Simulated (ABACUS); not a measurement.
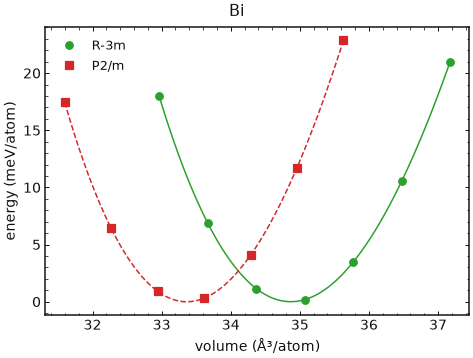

Energy against volume, with one curve for each structure, for Bi. Each energy curve has its own zero, so the curves don't rank the structures.

Settings that differ: R-3m: k mesh 7×7×7; P2/m: k mesh 8×8×4.

The fitted equilibrium volumes, smallest first, are P2/m 33.364, R-3m 34.869 Å³/atom. The fitted bulk moduli, smallest first, are R-3m 49.8, P2/m 53.9 GPa.

Computed with ABACUS 3.10.1: DFT in plane waves or numerical atomic orbitals with pseudopotentials, no spin polarisation; energies at scaled volumes of the given cell, shape and fractions fixed, counted from the fit's minimum, third-order Birch-Murnaghan fit. Level: PBEsol.

- occupations: Fermi–Dirac
- smearing width: 0.05 eV
- potentials: PseudoDojo NC SR 0.4.1 PBEsol standard
- wave cutoff: 898 eV
- density cutoff: 3592 eV

Note: spin-orbit coupling left out, heavy elements; the atomic fractions, and in a volume scan the shape, are frozen while scaling, which makes layered, chain and framework solids too stiff.

Timing: 16 timed runs behind this (PBEsol equation of state; inputs of 2 atoms) took 6.1 to 96 s of wall time each (median 11 s), on 4 MPI ranks of AMD EPYC 9R45 (Zen 5) or Intel Xeon Platinum 8488C (Sapphire Rapids). Launch command: `OMP_NUM_THREADS=1 mpirun -np 4 abacus > log`. The hosts were shared with other jobs.
